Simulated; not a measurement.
Ga5As2N3 (interface cell)

Input file:

```
crystal:
  lattice:
    - [5.6033815918, 0.0, 0.0]
    - [0.0, 7.9243782423, 0.0]
    - [0.0, 0.0, 15.1342109254]
  atoms:
    - { symbol: Ga, position: [0.5, 0.75, 0.0330377317] }
    - { symbol: Ga, position: [0.5, 0.25, 0.0330377317] }
    - { symbol: As, position: [0.75, 1.0, 0.0330377317] }
    - { symbol: As, position: [0.75, 0.5, 0.0330377317] }
    - { symbol: Ga, position: [1.0, 1.0, 0.1639394728] }
    - { symbol: Ga, position: [1.0, 0.5, 0.1639394728] }
    - { symbol: As, position: [1.25, 1.25, 0.1639394728] }
    - { symbol: As, position: [1.25, 0.75, 0.1639394728] }
    - { symbol: Ga, position: [1.5, 1.25, 0.2948412139] }
    - { symbol: Ga, position: [1.5, 0.75, 0.2948412139] }
    - { symbol: As, position: [1.75, 1.5, 0.2948412139] }
    - { symbol: As, position: [1.75, 1.0, 0.2948412139] }
    - { symbol: Ga, position: [2.0, 1.5, 0.425742955] }
    - { symbol: Ga, position: [2.0, 1.0, 0.425742955] }
    - { symbol: As, position: [2.25, 1.75, 0.425742955] }
    - { symbol: As, position: [2.25, 1.25, 0.425742955] }
    - { symbol: Ga, position: [2.25, 1.25, 0.5882886161] }
    - { symbol: Ga, position: [2.5833333333, 0.9166666667, 0.5882886161] }
    - { symbol: Ga, position: [1.9166666667, 0.5833333333, 0.5882886161] }
    - { symbol: "N", position: [2.2534596552, 1.0017295104, 0.588288595] }
    - { symbol: "N", position: [2.5867929886, 0.6683961771, 0.588288595] }
    - { symbol: "N", position: [1.9201263219, 1.3350628438, 0.588288595] }
    - { symbol: Ga, position: [2.4166674074, 1.5833332301, 0.6909462516] }
    - { symbol: Ga, position: [2.7500007408, 1.2499998967, 0.6909462516] }
    - { symbol: Ga, position: [2.0833340741, 0.9166665634, 0.6909462516] }
    - { symbol: "N", position: [2.4201270627, 1.3350627405, 0.6909462305] }
    - { symbol: "N", position: [2.753460396, 1.0017294072, 0.6909462305] }
    - { symbol: "N", position: [2.0867937294, 1.6683960738, 0.6909462305] }
    - { symbol: Ga, position: [2.5833348149, 1.9166664602, 0.793603887] }
    - { symbol: Ga, position: [2.9166681482, 1.5833331268, 0.793603887] }
    - { symbol: Ga, position: [2.2500014815, 1.2499997935, 0.793603887] }
    - { symbol: "N", position: [2.5867944701, 1.6683959706, 0.7936038659] }
    - { symbol: "N", position: [2.9201278035, 1.3350626372, 0.7936038659] }
    - { symbol: "N", position: [2.2534611368, 2.0017293039, 0.7936038659] }
    - { symbol: Ga, position: [2.7500022223, 2.2499996902, 0.8962615225] }
    - { symbol: Ga, position: [3.0833355557, 1.9166663569, 0.8962615225] }
    - { symbol: Ga, position: [2.416668889, 1.5833330236, 0.8962615225] }
    - { symbol: "N", position: [2.7534618776, 2.0017292007, 0.8962615014] }
    - { symbol: "N", position: [3.0867952109, 1.6683958673, 0.8962615014] }
    - { symbol: "N", position: [2.4201285442, 2.335062534, 0.8962615014] }
basis:
  ecutwfc: 420
kpoints:
  mp_grid: { grid: [6, 5, 2] }
hamiltonian:
  xc: lda
scf:
  occupations: { method: gaussian, width: 0.05 }
output:
  forces: true
  stress: true
  eigenvalues: true
  populations: true
  write_density: true
  write_potential: true
  elf: true
  volumetric_format: npy
relax:
  adjacent_minimum: "off"
  f_tol: 0.02
  max_steps: 70
  cell: { fix: [a, b, gamma, alpha, beta], stress_tol: 0.15 }
```

Command:

```sh
dft run input.yaml --threads 8 --pin off --max-ram 20480MiB --backend cpu --events-out ev --progress --plain --runs-dir out
```

The fields are those of the relaxed geometry.

All numbers below come from DFT LDA, scalar-relativistic, plane waves, PAW.

Question: Predict the valence pseudo-density and electron localisation function between the atoms.

Answer: As–N (1.97 Å): ρ is about 0.81 e/Å³ halfway; the ELF peaks at about 0.85 between the atoms.
Ga–N (1.90 Å): ρ is about 0.82 e/Å³ halfway; the ELF peaks at about 0.85 in the valence shell of N, 0.6 Å from its nucleus, and is about 0.50 at the midpoint.

Question: Metal or insulator at this level of theory?

Answer: It has no gap at the Fermi level in this calculation.

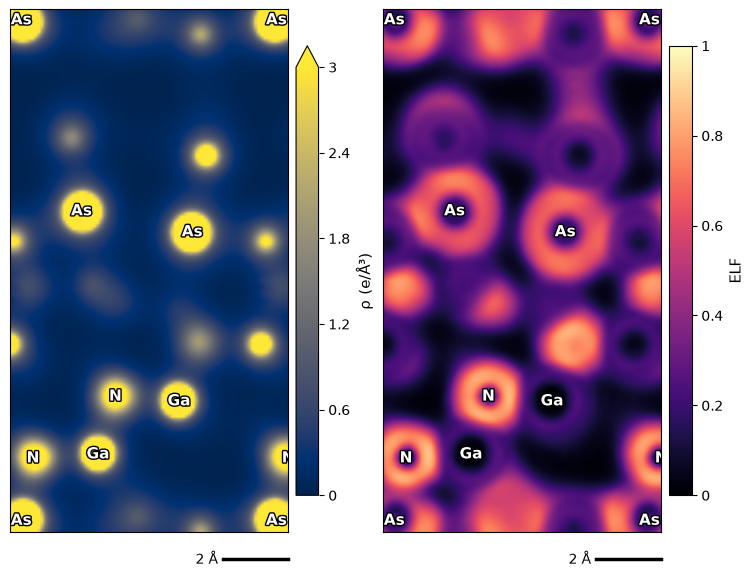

Computed valence pseudo-density and electron localisation function on the (101) plane of the calculation cell, in this order. Atoms just off the plane (Ga, 0.4 Å away, As, 0.8 Å away and N, 0.5 Å away) can leave unmarked features too.

Core electrons are frozen (PAW), and the valence fields are smoothed inside the atomic spheres.

Timing: the LDA cell relaxation behind this (40 atoms in its input) needed 53 min of wall time on 8 threads of Intel Xeon at 2.7 GHz, with a peak memory of 8.4 GiB. The host was shared, so the time is rough. The program was a development build.
